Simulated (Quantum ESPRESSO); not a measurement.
## Single-point calculation of TiO₂

TiO₂ (R-3m, 3 atoms in the cell), computed with Kohn-Sham DFT of a periodic cell, PBE, SSSP 1.3 efficiency PBE, no spin polarisation (Quantum ESPRESSO 7.5).

The structure derives from a Materials Project entry. The volume is scaled by 0.94.

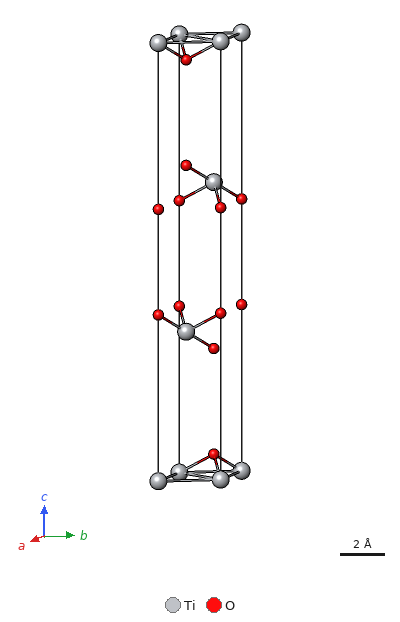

Figure 1. The structure as given in the input (ball-and-stick view of the cell 3 times as large as that of the calculation, set on its symmetry axes, seen slightly off an axis). Near neighbours in the crystal (not all of them lie inside the picture): Ti has 6 O at 1.94 Å and 6 Ti at 2.93 Å; O has 3 Ti at 1.94 Å.

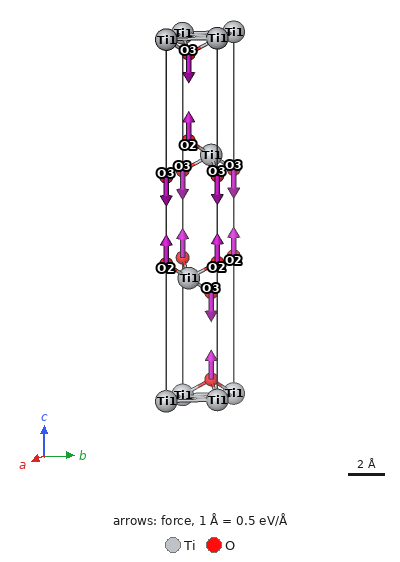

Figure 2. Forces on the atoms as pink arrows (ball-and-stick view of the cell 3 times as large as that of the calculation, set on its symmetry axes, seen slightly off an axis; atoms are numbered from 1 in the order of the input). The largest act on O2, O3 (0.85 eV/Å). The geometry is not a stationary point of this energy.

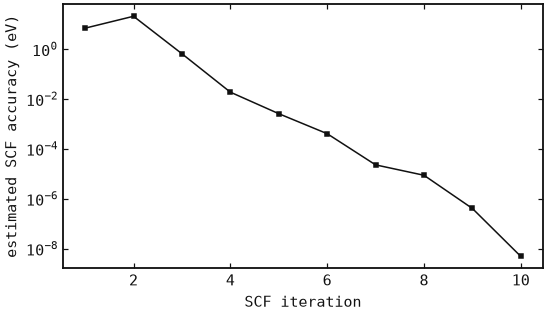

Figure 3. Convergence of the self-consistent field: estimated SCF accuracy against the iteration. The field takes 10 iterations in all.

The input and output of the run follow.

The input:
```
&CONTROL
  calculation = 'scf'
  prefix = 'pwscf'
  outdir = './tmp'
  pseudo_dir = './pseudo'
  tprnfor = .true.
  tstress = .true.
  disk_io = 'nowf'
/
&SYSTEM
  ibrav = 0
  nat = 3
  ntyp = 2
  ecutwfc = 55
  ecutrho = 440
  nbnd = 19
  occupations = 'smearing'
  smearing = 'fd'
  degauss = 0.00367493
/
&ELECTRONS
  conv_thr = 6d-10
  electron_maxstep = 120
  mixing_beta = 0.5
/
ATOMIC_SPECIES
Ti    47.8670 ti_pbe_v1.4.uspp.F.UPF
O     15.9990 O.pbe-n-kjpaw_psl.0.1.UPF
CELL_PARAMETERS angstrom
   1.4667648451    0.8468370781    6.8390239066
  -1.4667648451    0.8468370781    6.8390239066
   0.0000000000   -1.6936741564    6.8390239066
ATOMIC_POSITIONS crystal
Ti     0.0000000000    0.0000000000    0.0000000000
O      0.3795330000    0.3795330000    0.3795330000
O      0.6204670000    0.6204670000    0.6204670000
K_POINTS automatic
10 10 10 0 0 0
```

Launched with:
```bash
OMP_NUM_THREADS=1 mpirun -n 2 pw.x -nk 2 -in pw.in > pw.out
```

Output:
```
This program is part of the open-source Quantum ESPRESSO suite
     for quantum simulation of materials; please cite
         "P. Giannozzi et al., J. Phys.:Condens. Matter 21 395502 (2009);
         "P. Giannozzi et al., J. Phys.:Condens. Matter 29 465901 (2017);
         "P. Giannozzi et al., J. Chem. Phys. 152 154105 (2020);
          URL
     in publications or presentations arising from this work. More details at

     file O.pbe-n-kjpaw_psl.0.1.UPF: wavefunction(s)  2P renormalized
     Message from routine setup:
     using ibrav=0 with symmetry is DISCOURAGED, use correct ibrav instead

     K-points division:     npool     =       2
     Subspace diagonalization in iterative solution of the eigenvalue problem:
     a serial algorithm will be used

     G-vector sticks info
     --------------------
     sticks:   dense  smooth     PW     G-vecs:    dense   smooth      PW
     Sum        2533    1265    425                53745    18931    3713

     Using Slab Decomposition

     bravais-lattice index     =            0
     lattice parameter (alat)  =      13.3143  a.u.
     unit-cell volume          =     343.9556 (a.u.)^3
     number of atoms/cell      =            3
     number of atomic types    =            2
     number of electrons       =        24.00
     number of Kohn-Sham states=           19
     kinetic-energy cutoff     =      55.0000  Ry
     charge density cutoff     =     440.0000  Ry
     scf convergence threshold =      6.0E-10
     mixing beta               =       0.5000
     number of iterations used =            8  plain     mixing
     Exchange-correlation= SLA  PW   PBX  PBC
                           (   1   4   3   4   0   0   0)

     celldm(1)=  13.314295  celldm(2)=   0.000000  celldm(3)=   0.000000
     celldm(4)=   0.000000  celldm(5)=   0.000000  celldm(6)=   0.000000

     crystal axes: (cart. coord. in units of alat)
               a(1) = (   0.208181   0.120193   0.970677 )
               a(2) = (  -0.208181   0.120193   0.970677 )
               a(3) = (   0.000000  -0.240387   0.970677 )

     reciprocal axes: (cart. coord. in units 2 pi/alat)
               b(1) = (  2.401756  1.386654  0.343403 )
               b(2) = ( -2.401756  1.386654  0.343403 )
               b(3) = ( -0.000000 -2.773308  0.343403 )

     PseudoPot. # 1 for Ti read from file:
     ti_pbe_v1.4.uspp.F.UPF
     Pseudo is Ultrasoft + core correction, Zval = 12.0
     Generated by new atomic code, or converted to UPF format
     Using radial grid of  851 points,  6 beta functions with:
                l(1) =   0
                l(2) =   0
                l(3) =   1
                l(4) =   1
                l(5) =   2
                l(6) =   2
     Q(r) pseudized with  6 coefficients,  rinner =    1.000   1.000   1.000
                                                       1.000   1.000

     PseudoPot. # 2 for O  read from file:
     O.pbe-n-kjpaw_psl.0.1.UPF
     Pseudo is Projector augmented-wave + core cor, Zval =  6.0
     Generated using "atomic" code by A. Dal Corso  v.5.0.99 svn rev. 10869
     Shape of augmentation charge: BESSEL
     Using radial grid of 1095 points,  4 beta functions with:
                l(1) =   0
                l(2) =   0
                l(3) =   1
                l(4) =   1
     Q(r) pseudized with 0 coefficients

     atomic species   valence    mass     pseudopotential
     Ti               12.00    47.86700     Ti( 1.00)
     O                 6.00    15.99900     O ( 1.00)

     12 Sym. Ops., with inversion, found

   Cartesian axes

     site n.     atom                  positions (alat units)
         1        Ti     tau(   1) = (   0.0000000   0.0000000   0.0000000  )
         2        O      tau(   2) = (   0.0000000  -0.0000000   1.1052121  )
         3        O      tau(   3) = (  -0.0000000  -0.0000000   1.8068195  )

     number of k points=   116  Fermi-Dirac smearing, width (Ry)=  0.0037

     Number of k-points >= 100: set verbosity='high' to print them.

     Dense  grid:    53745 G-vectors     FFT dimensions: (  90,  90,  90)

     Smooth grid:    18931 G-vectors     FFT dimensions: (  64,  64,  64)

     Check: negative core charge=   -0.000003

     Initial potential from superposition of free atoms

     starting charge      23.0000, renormalised to      24.0000

     negative rho (up, down):  1.278E-03 0.000E+00
     Starting wfcs are   18 randomized atomic wfcs +    1 random wfcs
     Checking if some PAW data can be deallocated...

     Self-consistent Calculation

     iteration #  1     ecut=    55.00 Ry     beta= 0.50
     Davidson diagonalization with overlap
     ethr =  1.00E-02,  avg # of iterations =  5.5

     negative rho (up, down):  1.653E-03 0.000E+00

     total energy              =    -202.71403393 Ry
     estimated scf accuracy    <       0.51618685 Ry

     iteration #  2     ecut=    55.00 Ry     beta= 0.50
     Davidson diagonalization with overlap
     ethr =  2.15E-03,  avg # of iterations =  2.0

     negative rho (up, down):  1.210E-03 0.000E+00

     total energy              =    -202.65183550 Ry
     estimated scf accuracy    <       1.54466275 Ry

     iteration #  3     ecut=    55.00 Ry     beta= 0.50
     Davidson diagonalization with overlap
     ethr =  2.15E-03,  avg # of iterations =  1.4

     negative rho (up, down):  1.236E-03 0.000E+00

     total energy              =    -202.92637102 Ry
     estimated scf accuracy    <       0.04840922 Ry

     iteration #  4     ecut=    55.00 Ry     beta= 0.50
     Davidson diagonalization with overlap
     ethr =  2.02E-04,  avg # of iterations =  1.8

     negative rho (up, down):  1.222E-03 0.000E+00

     total energy              =    -202.93320121 Ry
     estimated scf accuracy    <       0.00138633 Ry

     iteration #  5     ecut=    55.00 Ry     beta= 0.50
     Davidson diagonalization with overlap
     ethr =  5.78E-06,  avg # of iterations =  4.0

     negative rho (up, down):  1.205E-03 0.000E+00

     total energy              =    -202.93344719 Ry
     estimated scf accuracy    <       0.00019432 Ry

     iteration #  6     ecut=    55.00 Ry     beta= 0.50
     Davidson diagonalization with overlap
     ethr =  8.10E-07,  avg # of iterations =  2.1

     negative rho (up, down):  1.205E-03 0.000E+00

     total energy              =    -202.93348446 Ry
     estimated scf accuracy    <       0.00003028 Ry

     iteration #  7     ecut=    55.00 Ry     beta= 0.50
     Davidson diagonalization with overlap
     ethr =  1.26E-07,  avg # of iterations =  2.0

     negative rho (up, down):  1.206E-03 0.000E+00

     total energy              =    -202.93349005 Ry
     estimated scf accuracy    <       0.00000166 Ry

     iteration #  8     ecut=    55.00 Ry     beta= 0.50
     Davidson diagonalization with overlap
     ethr =  6.93E-09,  avg # of iterations =  2.0

     negative rho (up, down):  1.206E-03 0.000E+00

     total energy              =    -202.93349001 Ry
     estimated scf accuracy    <       0.00000065 Ry

     iteration #  9     ecut=    55.00 Ry     beta= 0.50
     Davidson diagonalization with overlap
     ethr =  2.72E-09,  avg # of iterations =  1.0

     negative rho (up, down):  1.206E-03 0.000E+00

     total energy              =    -202.93349012 Ry
     estimated scf accuracy    <       0.00000003 Ry

     iteration # 10     ecut=    55.00 Ry     beta= 0.50
     Davidson diagonalization with overlap
     ethr =  1.30E-10,  avg # of iterations =  2.0

     negative rho (up, down):  1.206E-03 0.000E+00

     End of self-consistent calculation

     Number of k-points >= 100: set verbosity='high' to print the bands.

     the Fermi energy is     3.4322 ev

!    total energy              =    -202.93349013 Ry
     estimated scf accuracy    <          3.6E-10 Ry
     smearing contrib. (-TS)   =      -0.00000000 Ry
     internal energy E=F+TS    =    -202.93349013 Ry

     The total energy is F=E-TS. E is the sum of the following terms:
     one-electron contribution =    -247.78417958 Ry
     hartree contribution      =     130.11243334 Ry
     xc contribution           =     -32.98676281 Ry
     ewald contribution        =     -33.23953579 Ry
     one-center paw contrib.   =     -19.03544529 Ry

     convergence has been achieved in  10 iterations

     negative rho (up, down):  1.206E-03 0.000E+00

     Forces acting on atoms (cartesian axes, Ry/au):

     atom    1 type  1   force =     0.00000000    0.00000000    0.00000000
     atom    2 type  2   force =    -0.00000000    0.00000000    0.03312850
     atom    3 type  2   force =    -0.00000000   -0.00000000   -0.03312850

     Total force =     0.046851     Total SCF correction =     0.000075

     Computing stress (Cartesian axis) and pressure

     negative rho (up, down):  1.206E-03 0.000E+00
          total   stress  (Ry/bohr**3)                   (kbar)     P=       78.26
   0.00063144   0.00000000   0.00000000           92.89        0.00        0.00
   0.00000000   0.00063144   0.00000000            0.00       92.89        0.00
   0.00000000   0.00000000   0.00033320            0.00        0.00       49.01

=------------------------------------------------------------------------------=
   JOB DONE.
=------------------------------------------------------------------------------=
```

Results in brief:

```json
{"quantity": "outcome", "value": "converged"}
{"quantity": "space group (tolerance 0.01 Å)", "value": "R-3m (166)"}
{"quantity": "electrons treated", "value": "24"}
{"quantity": "free energy", "value": "−2761.0508 eV"}
{"quantity": "Fermi energy", "value": "3.432 eV"}
{"quantity": "gap on the k-point mesh", "value": "2.89 eV"}
{"quantity": "pressure", "value": "7.83 GPa"}
{"quantity": "largest force (length of the vector)", "value": "0.852 eV/Å"}
{"quantity": "hardware", "value": "2 threads of AMD EPYC 7571, 12 GiB of memory available, shared host"}
{"quantity": "wall time", "value": "5.8 min (CPU time 12 min)"}
{"quantity": "peak memory", "value": "0.48 GiB"}
```

Notes:

Notes on the run: negative rho. The cell is under a pressure of 7.8 GPa at this level, so it is not at its volume of zero pressure.
